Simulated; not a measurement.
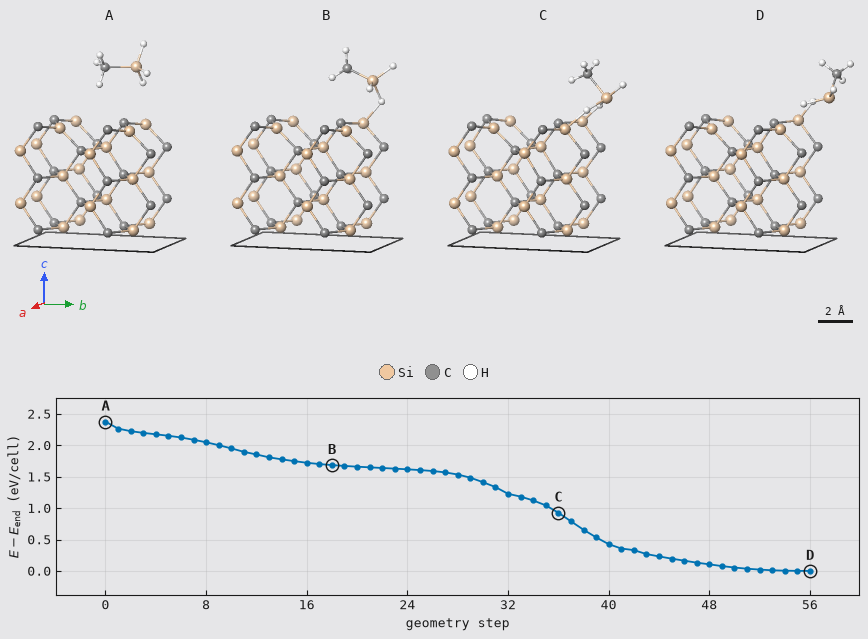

Frames of a constrained relaxation of a slab of composition Si$_{7}$H$_{2}$C$_{7}$ (cut from the F-43m phase), marked on the history of the run. Style: ball-and-stick. Shown: the cell of the calculation, outlined in the plane, without the vacuum (origin shifted), slightly off an axis.

Case: 1 MeSiH3 a cell, flat, over a bridge Si-C site. The slab is the (1 1 0) face of SiC with MeSiH3 on it. 16 atoms are held fixed.

Level of theory: DFT PBE+D3(BJ), scalar-relativistic, plane waves, PAW. Set-up: plane-wave cutoff 420 eV; k-point mesh 3 × 2 × 1; occupations gaussian; smearing width 0.05 eV; no spin polarisation; dipole correction; atoms relaxed in a fixed cell; force threshold 0.04 eV/Å; at most 100 steps.

Q: What happens along the run?

A: The run was cut off at its time limit before the relaxation converged, so the last structure is only a point on the way. After 56 geometry steps the energy has fallen by 2.377 eV per cell of the calculation. Largest force component left free by the constraints: 0.42 eV/Å at the start, 0.11 eV/Å at the end. An H atom moves most: 5.96 Å within the plane. By element the largest moves are H 5.96 Å, C 4.91 Å, Si 3.87 Å. The cell doesn't change. Near-neighbour distances that change, for instance: Si–Si 6.616 → 2.979 Å, C–Si 5.296 → 1.896 Å, H–Si 1.470 → 2.507 Å, H–Si 2.529 → 1.497 Å. New near contacts form, among them: C–Si (5.30 → 1.90 Å), H–Si (2.53 → 1.50 Å). Near contacts open, among them: H–Si (1.47 → 2.51 Å). Among the angles between lasting bonds that change: Si–C–Si 99.5° → 109.5°, Si–C–Si 98.4° → 106.6°, H–Si–H 109.5° → 101.3°. The run took 34 min on 4 threads of Intel(R) Xeon(R) Platinum 8259CL CPU @ 2.50GHz (Skylake/Cascade Lake), with other jobs on the host, peak memory 3.2 GiB. From step 0 to 18: an H atom moves most (2.58 Å), energy −0.692 eV per cell of the calculation. From step 18 to 36: H atoms move most (2.65 Å), energy −0.757 eV per cell of the calculation. From step 36 to 56: an H atom moves most (3.04 Å), energy −0.927 eV per cell of the calculation.

```tsv
step	E − E(0), meV/atom	largest force component, eV/Å
0	0.00	0.4181
1	-2.31	0.1836
2	-3.16	0.0718
3	-3.73	0.1407
4	-4.20	0.1097
5	-4.68	0.1336
6	-5.26	0.1473
7	-6.01	0.1210
8	-6.84	0.1242
9	-7.81	0.1585
10	-8.86	0.1824
12	-10.89	0.2795
15	-13.10	0.1224
17	-14.06	0.0669
20	-14.94	0.0560
22	-15.37	0.1220
25	-16.07	0.3507
27	-16.83	0.4060
29	-18.58	0.3123
32	-23.93	0.2142
34	-26.13	0.3404
37	-33.05	0.3200
39	-38.36	0.3176
41	-42.07	0.2378
44	-44.69	0.1784
46	-46.11	0.1057
49	-47.90	0.0915
51	-48.78	0.1453
54	-49.43	0.1979
56	-49.51	0.1084
```

Limits of the set-up: the periodic images lie only 6.1 Å apart, so the values are limited by the cell's size.
